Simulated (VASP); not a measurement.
Crystal: BaTiB2O6, an entry of the Crystallography Open Database, as set up for an electronic-structure calculation.

```yaml
crystal:
  lattice:
    - [5.02050, 0.00000, 0.00000]
    - [-2.51025, 4.34788, 0.00000]
    - [0.00000, 0.00000, 16.38440]
  atoms:
    - { symbol: Ba, position: [0.00000, 0.00000, 0.00000] }
    - { symbol: Ti, position: [0.33333, 0.66667, 0.16667] }
    - { symbol: O, position: [0.18610, 0.31320, 0.23650] }
    - { symbol: O, position: [0.12710, 0.81390, 0.23650] }
    - { symbol: O, position: [0.68680, 0.87290, 0.23650] }
    - { symbol: O, position: [0.48057, 0.02013, 0.09683] }
    - { symbol: O, position: [0.53957, 0.51943, 0.09683] }
    - { symbol: O, position: [0.97987, 0.46043, 0.09683] }
    - { symbol: B, position: [0.00000, 0.00000, 0.23420] }
    - { symbol: B, position: [0.66667, 0.33333, 0.09913] }
    - { symbol: Ba, position: [0.66667, 0.33333, 0.33333] }
    - { symbol: Ti, position: [0.00000, 0.00000, 0.50000] }
    - { symbol: O, position: [0.85277, 0.64653, 0.56983] }
    - { symbol: O, position: [0.79377, 0.14723, 0.56983] }
    - { symbol: O, position: [0.35347, 0.20623, 0.56983] }
    - { symbol: O, position: [0.14723, 0.35347, 0.43017] }
    - { symbol: O, position: [0.20623, 0.85277, 0.43017] }
    - { symbol: O, position: [0.64653, 0.79377, 0.43017] }
    - { symbol: B, position: [0.66667, 0.33333, 0.56753] }
    - { symbol: B, position: [0.33333, 0.66667, 0.43247] }
    - { symbol: Ba, position: [0.33333, 0.66667, 0.66667] }
    - { symbol: Ti, position: [0.66667, 0.33333, 0.83333] }
    - { symbol: O, position: [0.51943, 0.97987, 0.90317] }
    - { symbol: O, position: [0.46043, 0.48057, 0.90317] }
    - { symbol: O, position: [0.02013, 0.53957, 0.90317] }
    - { symbol: O, position: [0.81390, 0.68680, 0.76350] }
    - { symbol: O, position: [0.87290, 0.18610, 0.76350] }
    - { symbol: O, position: [0.31320, 0.12710, 0.76350] }
    - { symbol: B, position: [0.33333, 0.66667, 0.90087] }
    - { symbol: B, position: [0.00000, 0.00000, 0.76580] }
```

Question: What does its first Brillouin zone look like, and which path through it is standard?

Answer: It has a rhombohedral lattice (hR; extended symbol hR1). The zone is a truncated octahedron in its combinatorial type: 14 faces (6 with 4 edges, 8 with 6 edges), 36 edges, 24 vertices. Path: Γ–T–H₂ | H₀–L–Γ–S₀ | S₂–F–Γ.

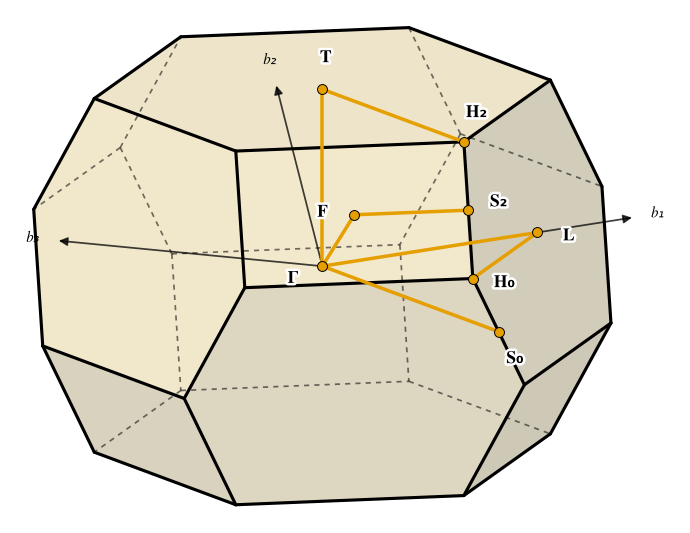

Labels and path follow the convention of Hinuma et al. (2017), as computed by seekpath; the arrows show the directions of the reciprocal primitive vectors b₁, b₂, b₃, in which coordinates are given; lengths include the factor 2π.

| point | k₁ | k₂ | k₃ | length of k (1/Å) |
| --- | --- | --- | --- | --- |
| Γ | 0 | 0 | 0 | 0.000 |
| T | 1/2 | 1/2 | 1/2 | 0.575 |
| L | 1/2 | 0 | 0 | 0.748 |
| F | 1/2 | 0 | 1/2 | 0.818 |
| S₀ | 0.357 | −0.357 | 0 | 0.893 |
| S₂ | 0.643 | 0 | 0.357 | 0.893 |
| H₀ | 1/2 | −0.214 | 0.214 | 0.919 |
| H₂ | 0.786 | 0.214 | 1/2 | 0.919 |

Cost: the PBE single point behind this (10 atoms in its input) took 2.3 min of wall time on one MPI rank of Intel Xeon 6975P-C (Granite Rapids). Launch command: `mpirun -np 1 vasp_std > vasp.out`. The host was shared with other jobs.
